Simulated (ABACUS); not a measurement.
**Run report: CaGe2, single-point calculation at one volume of an equation of state (part 2 of 2)**

The same run, continued: CaGe2 (3 atoms in the cell); Kohn-Sham DFT of a periodic cell, PBE, PseudoDojo NC SR 0.4.1 PBE standard, no spin polarisation (ABACUS 3.10.1); cutoff 1074.85 eV, 8×8×8 k-mesh, fermi-dirac of 0.05 eV. The structure derives from a Materials Project entry. It belongs to a series of runs on one base structure; here: volume scaled by 1.0.

Geometry of the input (Å; fractional positions):
```
1.9877  1.1476  5.2476
-1.9877  1.1476  5.2476
0.0000  -2.2952  5.2476
Ge 0.2015  0.2015  0.2015
Ge 0.7985  0.7985  0.7985
Ca 0.0000  0.0000  0.0000
```

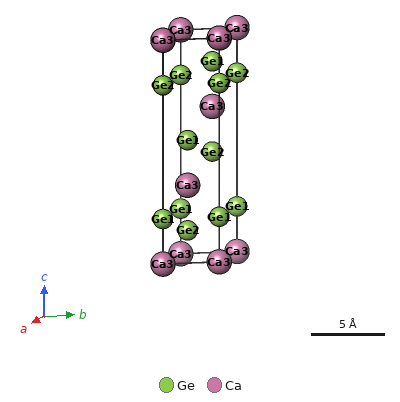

The structure as given in the input (spheres-only view of the cell 3 times as large as that of the calculation, set on its symmetry axes, seen slightly off an axis; atoms are numbered from 1 in the order of the input).

Log, continued
```
 Density error is 0.00371399765585
                          Error Threshold = 0.00010935428652
----------------------------------------------------------
     Energy           Rydberg                 eV
----------------------------------------------------------
 E_KohnSham     -434.8168820638      -5915.9871826621
 E_Harris       -434.6068805337      -5913.1299652636
 E_Fermi        0.6875282717         9.3543020308
----------------------------------------------------------

 PW ALGORITHM --------------- ION=   1  ELEC=   3--------------------------------

 Density error is 0.000256635471491
                          Error Threshold = 9.77367804172e-06
----------------------------------------------------------
     Energy           Rydberg                 eV
----------------------------------------------------------
 E_KohnSham     -434.8173137135      -5915.9930555576
 E_Harris       -434.8016963071      -5915.7805698422
 E_Fermi        0.6904760902         9.3944091598
----------------------------------------------------------

 PW ALGORITHM --------------- ION=   1  ELEC=   4--------------------------------

 Density error is 2.63186386754e-05
                          Error Threshold = 6.75356503923e-07
----------------------------------------------------------
     Energy           Rydberg                 eV
----------------------------------------------------------
 E_KohnSham     -434.8173773589      -5915.9939214978
 E_Harris       -434.7847626950      -5915.5501762303
 E_Fermi        0.6916362025         9.4101932974
----------------------------------------------------------

 PW ALGORITHM --------------- ION=   1  ELEC=   5--------------------------------

 Density error is 2.04613410076e-06
                          Error Threshold = 6.92595754616e-08
----------------------------------------------------------
     Energy           Rydberg                 eV
----------------------------------------------------------
 E_KohnSham     -434.8173816033      -5915.9939792458
 E_Harris       -434.8229917924      -5916.0703097837
 E_Fermi        0.6921049925         9.4165715121
----------------------------------------------------------

 PW ALGORITHM --------------- ION=   1  ELEC=   6--------------------------------

 Density error is 1.33110662929e-07
                          Error Threshold = 5.38456342304e-09
----------------------------------------------------------
     Energy           Rydberg                 eV
----------------------------------------------------------
 E_KohnSham     -434.8173821555      -5915.9939867581
 E_Harris       -434.8155091022      -5915.9685025614
 E_Fermi        0.6920753728         9.4161685154
----------------------------------------------------------

 PW ALGORITHM --------------- ION=   1  ELEC=   7--------------------------------

 Density error is 5.44170175689e-09
                          Error Threshold = 3.50291218233e-10
----------------------------------------------------------
     Energy           Rydberg                 eV
----------------------------------------------------------
 E_KohnSham     -434.8173821922      -5915.9939872579
 E_KS(sigma->0) -434.8172254148      -5915.9918541917
 E_Harris       -434.8171547355      -5915.9908925510
 E_band         -29.1874647626       -397.1158309453
 E_one_elec     -222.2509376749      -3023.8791382218
 E_Hartree      132.6428182282       1804.6981266815
 E_xc           -102.0456000390      -1388.4016163598
 E_Ewald        -243.1633491516      -3308.4070932255
 E_entropy(-TS) -0.0003135548        -0.0042661324
 E_descf        0.0000000000         0.0000000000
 E_exx          0.0000000000         0.0000000000
 E_Fermi        0.6921122120         9.4166697386
----------------------------------------------------------

 charge density convergence is achieved
 final etot is -5915.9939873 eV
 EFERMI = 9.4166697386 eV

 STATE ENERGY(eV) AND OCCUPATIONS    NSPIN == 1
 1/17 kpoint (Cartesian) = 0.0000 0.0000 0.0000 (5807 pws)
       1       -31.9389     0.00390625
       2       -15.2148     0.00390625
       3       -15.2148     0.00390625
       4       -15.1539     0.00390625
       5       -15.1539     0.00390625
       6       -15.0773     0.00390625
       7       -15.0192     0.00390625
       8       -15.0126     0.00390625
       9       -15.0126     0.00390625
      10       -14.9625     0.00390625
      11       -14.9625     0.00390625
      12       -12.9692     0.00390625
      13       -12.9286     0.00390625
      14       -12.9286     0.00390625
      15       -2.28741     0.00390625
      16        4.37116     0.00390625
      17        6.92996     0.00390625
      18        8.57426     0.00390625
      19        8.57426     0.00390625
      20        10.4748    2.51850e-12
      21        12.2254    1.56825e-27
      22        12.6577    2.75694e-31
      23        12.6577    2.75694e-31

 2/17 kpoint (Cartesian) = 0.031444 0.018154 0.0079401 (5775 pws)
       1       -31.9378      0.0234375
       2       -15.2160      0.0234375
       3       -15.2106      0.0234375
       4       -15.1495      0.0234375
       5       -15.1461      0.0234375
       6       -15.0771      0.0234375
       7       -15.0272      0.0234375
       8       -15.0174      0.0234375
       9       -15.0124      0.0234375
      10       -14.9642      0.0234375
      11       -14.9626      0.0234375
      12       -12.9659      0.0234375
      13       -12.9444      0.0234375
      14       -12.9320      0.0234375
      15       -2.10262      0.0234375
      16        4.21719      0.0234375
      17        7.14116      0.0234375
      18        7.56850      0.0234375
      19        8.29567      0.0234375
      20        11.0871    7.25170e-17
      21        11.6694    6.35711e-22
      22        11.9788    1.30440e-24
      23        12.6871    9.18608e-31

 3/17 kpoint (Cartesian) = 0.062887 0.036308 0.015880 (5757 pws)
       1       -31.9349      0.0234375
       2       -15.2174      0.0234375
       3       -15.1981      0.0234375
       4       -15.1411      0.0234375
       5       -15.1271      0.0234375
       6       -15.0752      0.0234375
       7       -15.0478      0.0234375
       8       -15.0304      0.0234375
       9       -15.0102      0.0234375
      10       -14.9703      0.0234375
      11       -14.9631      0.0234375
      12       -12.9824      0.0234375
      13       -12.9580      0.0234375
      14       -12.9402      0.0234375
      15       -1.56712      0.0234375
      16        3.57577      0.0234375
      17        6.52579      0.0234375
      18        7.70834      0.0234375
      19        7.74538      0.0234375
      20        10.2706    8.97387e-10
      21        10.9820    5.93996e-16
      22        12.1842    2.14612e-26
      23        13.1050    2.15470e-34

 4/17 kpoint (Cartesian) = 0.094331 0.054462 0.023820 (5734 pws)
       1       -31.9321      0.0234375
       2       -15.2173      0.0234375
       3       -15.1797      0.0234375
       4       -15.1359      0.0234375
       5       -15.1041      0.0234375
       6       -15.0855      0.0234375
       7       -15.0548      0.0234375
       8       -15.0485      0.0234375
       9       -15.0088      0.0234375
      10       -14.9793      0.0234375
      11       -14.9640      0.0234375
      12       -13.0201      0.0234375
      13       -12.9502      0.0234375
      14       -12.9483      0.0234375
      15      -0.765223      0.0234375
      16        2.41389      0.0234375
      17        6.46310      0.0234375
      18        7.30525      0.0234375
      19        7.92883      0.0234375
      20        9.43005      0.0101606
      21        10.3430    2.10840e-10
      22        12.7358    3.46840e-31
      23        13.1068    2.07803e-34

 5/17 kpoint (Cartesian) = 0.12577 0.072616 0.031760 (5750 pws)
       1       -31.9310      0.0117188
       2       -15.2170      0.0117188
       3       -15.1688      0.0117188
       4       -15.1323      0.0117188
       5       -15.1016      0.0117188
       6       -15.0889      0.0117188
       7       -15.0618      0.0117188
       8       -15.0480      0.0117188
       9       -15.0102      0.0117188
      10       -14.9836      0.0117188
      11       -14.9646      0.0117188
      12       -13.0356      0.0117188
      13       -12.9517      0.0117188
      14       -12.9470      0.0117188
      15      -0.170024      0.0117188
      16        1.63571      0.0117188
      17        6.75026      0.0117188
      18        7.14467      0.0117188
      19        7.60138      0.0117187
      20        9.35358     0.00913292
      21        10.0252    6.06525e-08
      22        13.2444    6.62752e-36
      23        13.7324    3.82381e-40

 6/17 kpoint (Cartesian) = 0.0000 0.036308 0.015880 (5777 pws)
       1       -31.9378      0.0234375
       2       -15.2160      0.0234375
       3       -15.2107      0.0234375
       4       -15.1496      0.0234375
       5       -15.1457      0.0234375
       6       -15.0770      0.0234375
       7       -15.0273      0.0234375
       8       -15.0178      0.0234375
       9       -15.0121      0.0234375
      10       -14.9644      0.0234375
      11       -14.9624      0.0234375
      12       -12.9666      0.0234375
      13       -12.9442      0.0234375
      14       -12.9323      0.0234375
      15       -2.08937      0.0234375
      16        4.14004      0.0234375
      17        7.13234      0.0234375
      18        7.69869      0.0234375
      19        8.31419      0.0234375
      20        11.0772    8.84539e-17
      21        11.2598    2.29402e-18
      22        12.3415    9.23272e-28
      23        13.0268    1.02933e-33

[... levels at 11 further k points ...]

------------------------------------------------------------------------------------------
 TOTAL-FORCE (eV/Angstrom)
------------------------------------------------------------------------------------------
                       Ge1         0.0000000000         0.0000000000         0.1671396590
                       Ge2         0.0000000000         0.0000000000        -0.1671396590
                       Ca1         0.0000000000         0.0000000000         0.0000000000
------------------------------------------------------------------------------------------

----------------------------------------------------------------
 TOTAL-STRESS (KBAR)
----------------------------------------------------------------
        14.4739143952        -0.0000000000         0.0000000000
        -0.0000000000        14.4739143962         0.0000000000
         0.0000000000        -0.0000000000        11.2058050054
----------------------------------------------------------------
 TOTAL-PRESSURE: 13.384545 KBAR

 --------------------------------------------
 !FINAL_ETOT_IS -5915.9939872579470830 eV
 --------------------------------------------
```

Standard output
```
ABACUS v3.10.1

               Atomic-orbital Based Ab-initio Computation at UStc

%%%%%%%%%%%%%%%%%%%%%%%%%%%%%%%%%%%%%%%%%%%%%%%%%%%%%%%%%%%%%%%%%%%%%%%%%%%%%%%%%%%%%%%%%%%%%%%%%%%%%%%%%
 Warning: the number of valence electrons in pseudopotential > 4 for Ge: [Ar] 3d10 4s2 4p2
 Warning: the number of valence electrons in pseudopotential > 2 for Ca: [Ar] 4s2
 Pseudopotentials with additional electrons can yield (more) accurate outcomes, but may be less efficient.
 If you're confident that your chosen pseudopotential is appropriate, you can safely ignore this warning.
%%%%%%%%%%%%%%%%%%%%%%%%%%%%%%%%%%%%%%%%%%%%%%%%%%%%%%%%%%%%%%%%%%%%%%%%%%%%%%%%%%%%%%%%%%%%%%%%%%%%%%%%%

 UNIFORM GRID DIM        : 64 * 64 * 64
 UNIFORM GRID DIM(BIG)   : 64 * 64 * 64
 ---------------------------------------------------------
 Self-consistent calculations for electrons
 ---------------------------------------------------------
 SPIN    KPOINTS         PROCESSORS  THREADS
 1       65              4           4
 ---------------------------------------------------------
 Use plane wave basis
 ---------------------------------------------------------
 ELEMENT NATOM       XC
 Ge      2
 Ca      1
 ---------------------------------------------------------
 Initial plane wave basis and FFT box
 ---------------------------------------------------------
 -------------------------------------------
 SELF-CONSISTENT :
 -------------------------------------------
 START CHARGE      : atomic
 ITER       ETOT/eV          EDIFF/eV         DRHO     TIME/s
 DA1     -5.91596138e+03   0.00000000e+00   4.1555e-02  14.04
 DA2     -5.91598718e+03  -2.58055318e-02   3.7140e-03   5.03
 DA3     -5.91599306e+03  -5.87289552e-03   2.5664e-04   6.94
 DA4     -5.91599392e+03  -8.65940236e-04   2.6319e-05   7.07
 DA5     -5.91599398e+03  -5.77479972e-05   2.0461e-06   7.01
 DA6     -5.91599399e+03  -7.51227051e-06   1.3311e-07   7.15
 DA7     -5.91599399e+03  -4.99844794e-07   5.4417e-09   6.91
----------------------------------------------------------------
 TOTAL-STRESS (KBAR)
----------------------------------------------------------------
        14.4739143952        -0.0000000000         0.0000000000
        -0.0000000000        14.4739143962         0.0000000000
         0.0000000000        -0.0000000000        11.2058050054
----------------------------------------------------------------
 TOTAL-PRESSURE: 13.384545 KBAR
```

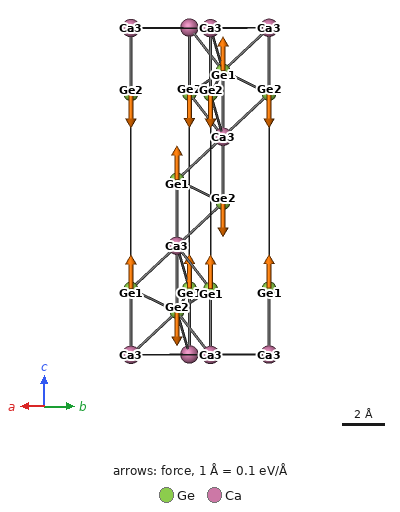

Forces on the atoms as orange arrows (ball-and-stick view of the cell 3 times as large as that of the calculation, set on its symmetry axes, seen at an oblique angle; atoms are numbered from 1 in the order of the input). The largest act on Ge1, Ge2 (0.17 eV/Å). The geometry is not a stationary point of this energy.

Summary

```tsv
quantity	value
outcome	converged
space group (tolerance 0.01 Å)	R-3m (166)
electrons treated	38
free energy	−5915.9940 eV
Fermi energy	9.417 eV
gap on the k-point mesh	none (metallic)
pressure	1.34 GPa
largest force (length of the vector)	0.167 eV/Å
wall time	57 s (CPU time 3.8 min)
peak memory	0.72 GiB
```

Hardware: 4 MPI ranks of AMD EPYC 9R45 (Zen 5). The host was shared with other jobs.
